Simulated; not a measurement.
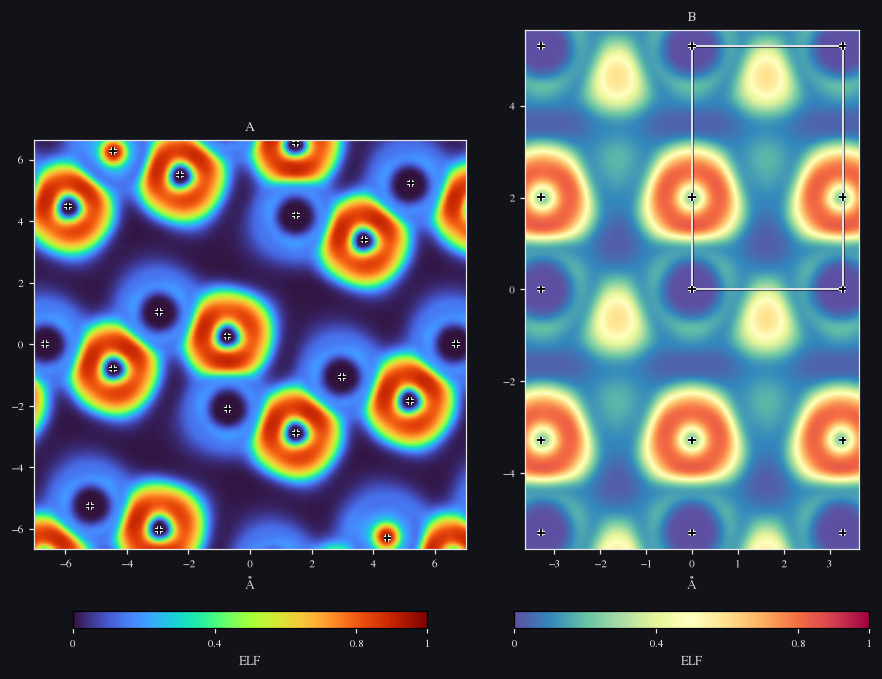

The electron localisation function of 2 systems, each on a plane through atoms (crosses mark nuclei in the plane).

Theory: DFT PBE, scalar-relativistic, plane waves, PAW.

System 1: ZnO, the (010) plane of the conventional cell. Space group P6₃mc; a cell that goes back to a database of computed crystals (as listed there, or changed since), not necessarily the ambient phase.

System 2: Zn₁₅CuS₁₆ (cell with a defect), the (11̄0) plane of the calculation cell. The program warned that a starting moment wasn't kept; spin-polarised, but the moments vanished.

```xyz
32
Lattice="3.8473 -6.6637 0.0000 -3.8473 -6.6637 0.0000 0.0000 -4.4425 -12.5932" Properties=species:S:1:pos:R:3 pbc="T T T"
Cu    0.0000   -2.2213   -3.1410
Zn    1.9363   -5.5458   -3.1433
Zn   -1.9363   -5.5458   -3.1433
Zn    0.0000   -8.8996   -3.1433
Zn    0.0000   -6.6637   -0.0034
Zn    1.9224   -9.9963   -0.0214
Zn   -1.9224   -9.9963   -0.0214
Zn    0.0000  -13.3260   -0.0214
Zn    0.0000  -15.5488   -9.4464
Zn   -1.9247  -12.2175   -9.4507
Zn    1.9247  -12.2175   -9.4507
Zn    0.0000   -8.8837   -9.4507
Zn    0.0000  -11.1062   -6.2950
Zn   -1.9437   -7.7859   -6.2880
Zn    1.9437   -7.7859   -6.2880
Zn    0.0000   -4.4193   -6.2880
S     0.0000  -15.5488  -11.8114
S    -1.9251  -12.2177  -11.8132
S     1.9251  -12.2177  -11.8132
S     0.0000   -8.8833  -11.8132
S     0.0000  -11.1062   -8.6573
S    -1.9231   -7.7741   -8.6549
S     1.9231   -7.7741   -8.6549
S     0.0000   -4.4431   -8.6549
S     0.0000   -2.2212   -5.4623
S     1.9233   -5.5533   -5.5012
S    -1.9233   -5.5533   -5.5012
S     0.0000   -8.8845   -5.5012
S     0.0000   -6.6637   -2.3634
S     1.9560   -9.9769   -2.3714
S    -1.9560   -9.9769   -2.3714
S     0.0000  -13.3648   -2.3714
```

**Which map belongs to which system?**

Panel A is system 2, Zn₁₅CuS₁₆: the plane holds Cu, Zn and S. Cu–S (2.32 Å): the ELF peaks at about 0.90 in the valence shell of S, 0.8 Å from its nucleus, and is about 0.45 at the midpoint. Panel B is system 1, ZnO: the plane holds Zn and O. Zn–O (2.01 Å): the ELF peaks at about 0.85 in the valence shell of O, 0.6 Å from its nucleus, and is about 0.25 at the midpoint (no localised pair shows between them).

Wall times: PBE cell relaxation (4 atoms), 13 s on 4 threads of Arm Neoverse V1; PBE relaxation (32 atoms), 92 s on 4 threads of Intel Xeon Platinum 8259CL (Skylake/Cascade Lake). Launch command of the longer: `dft run input.yaml --threads 4 --pin off --max-ram 10240MiB --backend cpu --events-out ev --progress --plain --runs-dir out`. Each time covers all that its run computed. The hosts were shared, so the times are rough. The program was a development build.
